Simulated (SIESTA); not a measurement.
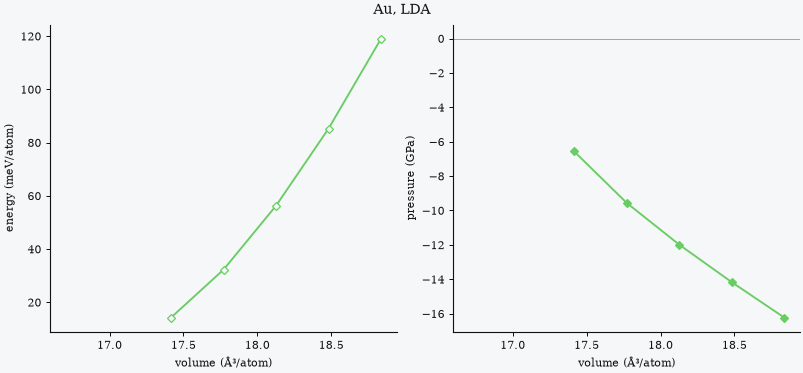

Plotted: energy and pressure against volume for Au, space group P6_3/mmc (No. 194).

Cell as given: a = 2.900 Å, b = 2.900 Å, c = 4.880 Å, α = 90.00°, β = 90.00°, γ = 120.00°; 2 atoms.

Computed with SIESTA 5.4.2: DFT in numerical atomic orbitals with pseudopotentials, no spin polarisation; energies at scaled volumes of the given cell, shape and fractions fixed, counted from the fit's minimum, third-order Birch-Murnaghan fit. Level: LDA.

```csv
setting,value
k mesh,11×11×6
occupations,Fermi–Dirac
smearing width,0.05 eV
potentials,"PseudoDojo 0.4 standard, converted to PSML, two zetas on semicore shells"
program settings,"basis DZP, mesh cutoff 800 Ry"
```

The points at volume 16.70 Å³/atom and 17.06 Å³/atom are left out of the plot. What values does the calculation give there?

```
volume (Å³/atom)  energy (meV/atom)  pressure (GPa)
           16.70                  0            0.42
           17.06                  3           -3.25
```

Note: the fit and the printed pressures may not fully agree, or the minimum may lie near the end of the range; mulliken charges mean little with such far-reaching orbitals; short basis over semicore shells; spin-orbit coupling left out, heavy elements; the atomic fractions, and in a volume scan the shape, are frozen while scaling, which makes layered, chain and framework solids too stiff.

Run time: a run of the LDA equation of state behind this (2 atoms in its input) took 5.5 min of wall time on one thread of Intel Xeon Platinum 8259CL (Skylake/Cascade Lake). The host was shared with other jobs.
